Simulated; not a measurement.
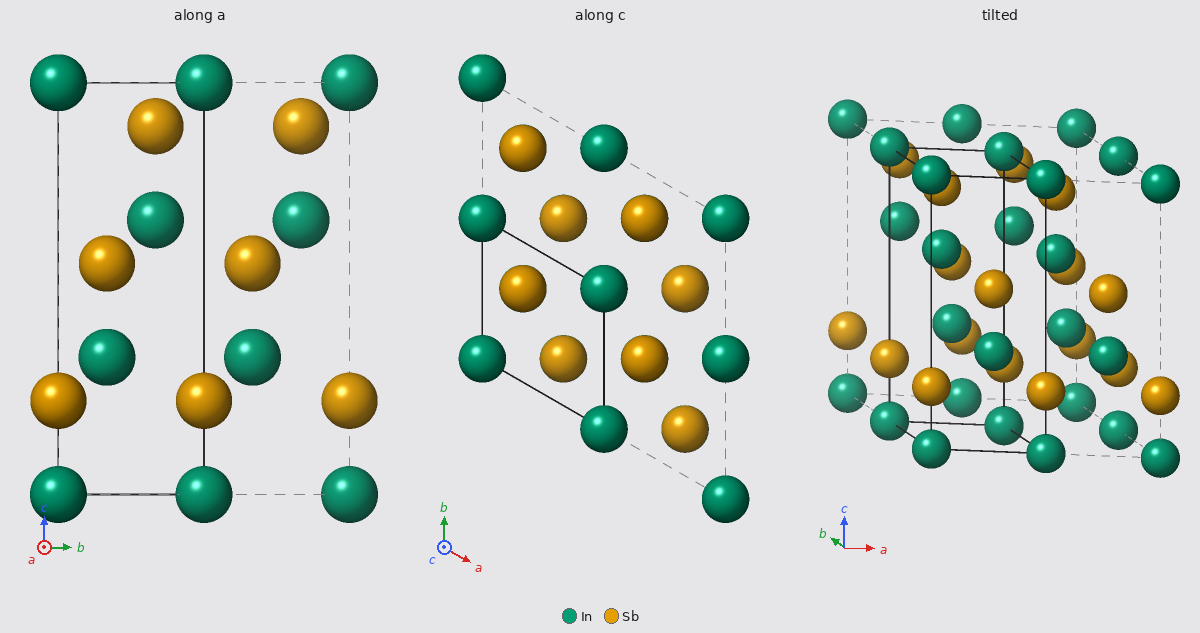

Crystal structure, spheres-only style, seen along the a axis, along the c axis and slightly off an axis. The drawing covers 2×2×1 cells, and the solid lines enclose one conventional unit cell. Cell: a = 4.581 Å, b = 4.581 Å, c = 11.221 Å, α = 90.00°, β = 90.00°, γ = 120.00°.

Description:

Its composition is InSb. The lattice is rhombohedral (trigonal R) and the space group R3m (No. 160). Content of the cell: 3 In, 3 Sb (Z = 3). Each In atom has four Sb in a distorted tetrahedral arrangement at about 2.6 to 2.9 Å around it. The Sb atoms are each bonded to four In in a distorted tetrahedral arrangement at about 2.6 to 2.9 Å.

Origin of the cell: a structure as deposited in the Crystallography Open Database. The cell was then strained or its atoms displaced on purpose. A calculation with the program used it as input.

At this level of theory the cell isn't at rest (compressed, at 5 GPa and force components up to 1.4 eV/Å), so its distances can differ from those at equilibrium, the more so the softer the solid.

The PBE single point behind this (2 atoms in its input) took 5 s on one thread of Intel Xeon 6975P-C (Granite Rapids), with a peak memory of 0.43 GiB. The command was `dft run input.yaml --threads 1 --pin off --max-ram 2560MiB --backend cpu --events-out ev --progress --plain --runs-dir out`. The host was shared, and the program was a development build.
